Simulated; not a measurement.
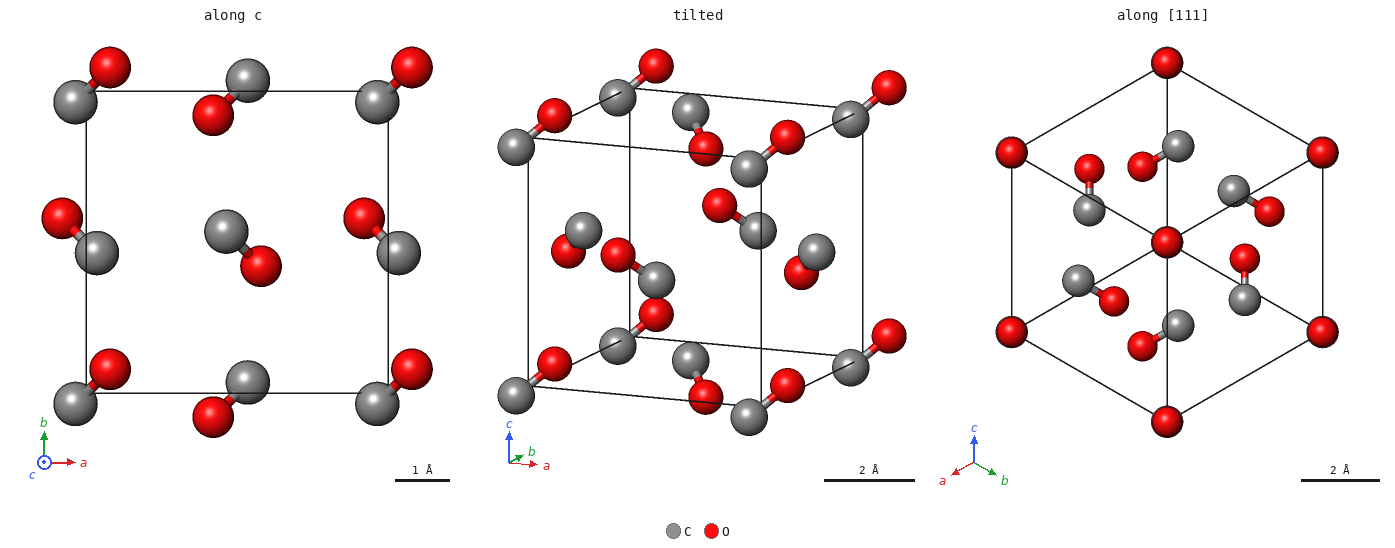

The image is a ball-and-stick drawing of a crystal, viewed along the c axis, slightly off an axis and along [111]. One conventional unit cell is outlined, and atoms on its boundary appear in each equivalent place. Finite groups of bonded atoms are drawn whole.

Q: Find the formula by counting the atoms in the cell.

A: CO. The cell holds 4 C, 4 O, counting shared atoms by their share.

Q: What are the crystal system and the lattice centring?

A: Primitive cubic.

Q: To which atoms is each C bonded?

A: One O at about 1.1 Å.

The structure comes from a structure as deposited in the Crystallography Open Database. The geometry comes from a coarse first relaxation with DFT r2SCAN, scalar-relativistic, plane waves, PAW.

Timing: the r2SCAN cell relaxation behind this (8 atoms in its input) took 32 s on one thread of Intel Xeon 6975P-C (Granite Rapids), with a peak memory of 0.77 GiB. The host was shared, so the time is rough. The program was a development build.
